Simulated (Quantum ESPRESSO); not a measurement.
# WB: 7 runs along one coordinate

System: WB (Cmcm, 4 atoms in the cell).
Method: Kohn-Sham DFT of a periodic cell, LDA, GBRV 1.5 LDA, no spin polarisation (Quantum ESPRESSO 7.5).

The 7 runs differ only in the geometry, by an even scaling of the cell at fixed fractional positions. The structure derives from a Materials Project entry.

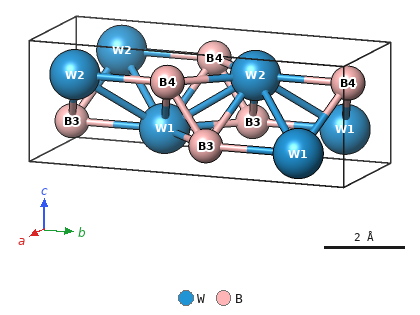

Figure 1. The structure of run 4 (ball-and-stick view of the cell 2 times as large as that of the calculation, set on its symmetry axes, seen slightly off an axis; atoms are numbered from 1 in the order of the input). An atom can appear more than once, as a periodic image.

## Input of run 4
```
&CONTROL
  calculation = 'scf'
  prefix = 'pwscf'
  outdir = './tmp'
  pseudo_dir = './pseudo'
  tstress = .true.
  disk_io = 'nowf'
/
&SYSTEM
  ibrav = 0
  nat = 4
  ntyp = 2
  ecutwfc = 56
  ecutrho = 448
  nbnd = 25
  occupations = 'smearing'
  smearing = 'fd'
  degauss = 0.00367493
/
&ELECTRONS
  conv_thr = 8d-10
  electron_maxstep = 120
  mixing_beta = 0.5
/
ATOMIC_SPECIES
W    183.8400 w_lda_v1.2.uspp.F.UPF
B     10.8100 b_lda_v1.4.uspp.F.UPF
CELL_PARAMETERS angstrom
   1.5809060600   -4.2411156800    0.0000000000
   1.5809060600    4.2411156800    0.0000000000
   0.0000000000    0.0000000000    3.0951265000
ATOMIC_POSITIONS crystal
W      0.1446147700    0.8553852300    0.2500000000
W      0.8553852300    0.1446147700    0.7500000000
B      0.4389781600    0.5610218400    0.2500000000
B      0.5610218400    0.4389781600    0.7500000000
K_POINTS automatic
9 9 9 0 0 0
```

Command:
```bash
OMP_NUM_THREADS=1 mpirun -n 2 pw.x -nk 2 -in pw.in > pw.out
```

Run 3 differs from it as follows:
```diff
-   1.5809060600   -4.2411156800    0.0000000000
-   1.5809060600    4.2411156800    0.0000000000
-   0.0000000000    0.0000000000    3.0951265000
+   1.5702956325   -4.2126509587    0.0000000000
+   1.5702956325    4.2126509587    0.0000000000
+   0.0000000000    0.0000000000    3.0743532130
```

## Results, with one run withheld

```csv
run,volume per atom (Å³),"free energy per atom, from the lowest run given (meV)",pressure (GPa)
1,9.754,13.42,14.71
2,9.961,0.00,5.92
3,10.169,?,?
4,10.376,4.48,−9.09
5,10.584,20.31,−15.48
6,10.791,44.02,−21.23
7,10.999,74.79,−26.40
```

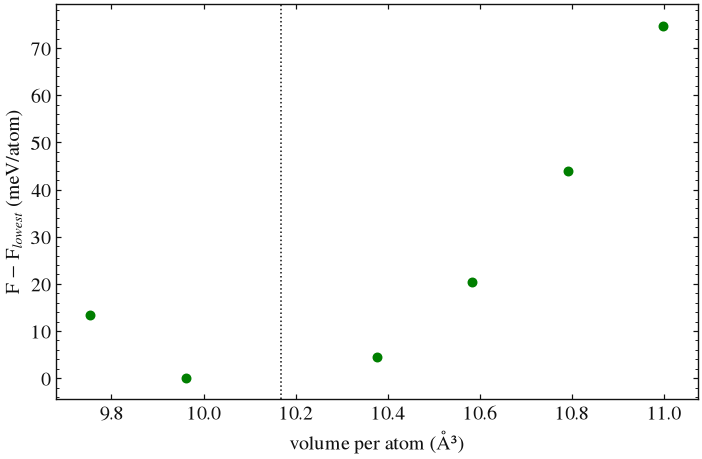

Figure 2. Free energy per atom of the runs given; the dotted line marks run 3.

Estimate the energy of run 3 from the others.

A cubic polynomial in V^(−2/3) (the Birch–Murnaghan form), fitted to the 6 runs given, misses them by at most 0.04 meV per atom. With x = V^(−2/3) − 0.20995 Å⁻², it reads F = 5.5689 − 4445.5 x + 5.8007e+05 x² + 3.532e+05 x³ (meV per atom). At run 3 it gives −2.63 meV per atom, and the run itself gives −2.63. The slope of the fit gives a pressure −dF/dV of −1.88 GPa there, and the run prints −1.98 GPa. The two needn't agree exactly: the fit is approximate, and the printed stress carries an error of its own. The fit has its minimum at 10.118 Å³ per atom, where V d²F/dV² gives 376 GPa. Cell shape and fractional positions are held, so this is the stiffness under even scaling; the relaxed bulk modulus wasn't computed.

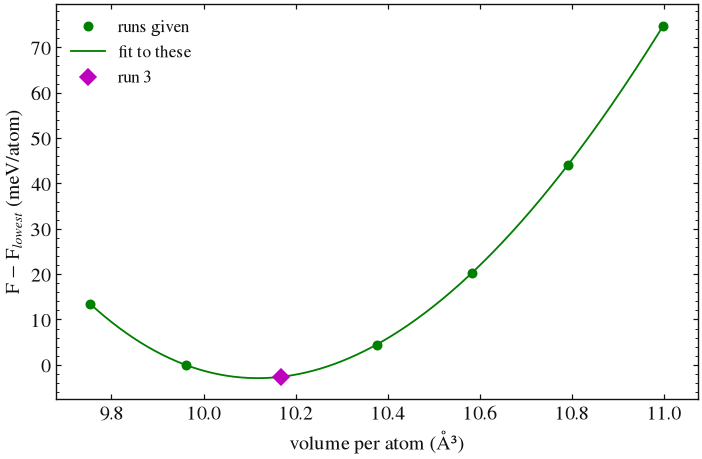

Figure 3. The fit and the withheld run.

## Some lines of the output (run 3)
```
[...]
     unit-cell volume          =     274.4841 (a.u.)^3
     number of k points=   125  Fermi-Dirac smearing, width (Ry)=  0.0037
     total energy              =    -331.16230805 Ry
     total energy              =    -331.31917768 Ry
     total energy              =    -331.35809316 Ry
     total energy              =    -331.35836920 Ry
     total energy              =    -331.35838977 Ry
     total energy              =    -331.35839372 Ry
     total energy              =    -331.35839387 Ry
     the Fermi energy is    21.9718 ev
!    total energy              =    -331.35839387 Ry
     The total energy is F=E-TS. E is the sum of the following terms:
     Computing stress (Cartesian axis) and pressure
          total   stress  (Ry/bohr**3)                   (kbar)     P=      -19.80
```

Notes on the run: negative rho. Spin–orbit coupling is left out, which matters for W.

Cost: 7 timed runs behind this (LDA single point; inputs of 4 atoms) needed 32 to 40 s of wall time each (median 38 s), on 2 MPI ranks of Intel Xeon 6975P-C (Granite Rapids). The hosts were shared with other jobs.
